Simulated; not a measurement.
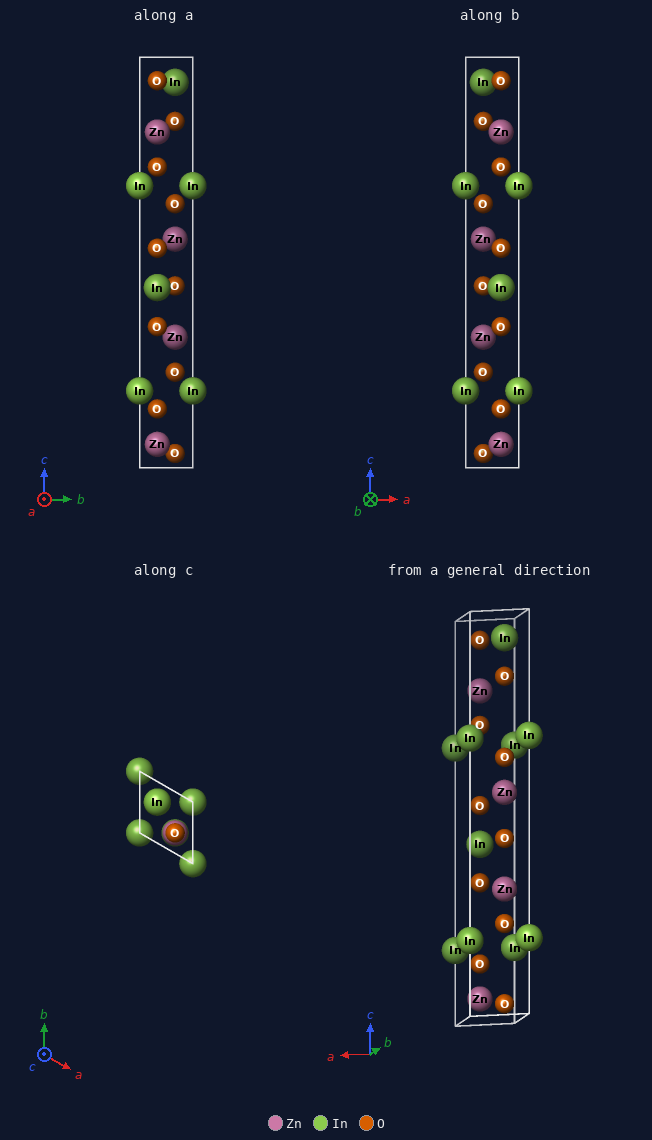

Spheres-only representation of a periodic structure, projected along the a axis, along the b axis, along the c axis and from a general direction. Atoms at the boundary of the conventional unit cell (the box) are drawn once for each face, edge or corner they touch.

Cell parameters: a = 3.48 Å, b = 3.48 Å, c = 23.20 Å, α = 90.00°, β = 90.00°, γ = 120.00°.

Which compound is drawn?

Answer. Zn2In2O5. The cell holds 4 Zn, 4 In, 10 O, counting shared atoms by their share.

Name the space group.

Answer. P6_3mc (No. 186).

Starting structure: a structure listed in the Materials Project. Earlier steps of the study may have refined or changed the cell and positions. The program was used for an electronic-structure calculation on it.

At this level of theory the cell isn't at rest (stretched, at -7 GPa), so its distances can differ from those at equilibrium, the more so the softer the solid.

The run behind this (18 atoms in its input) needed 71 s (wall time) on one thread of Arm Neoverse V1. Command: `dft run input.yaml --threads 1 --pin off --max-ram 2560MiB --backend cpu --events-out ev --progress --plain --runs-dir out`. The host was shared, so the time is rough. The program was a development build.
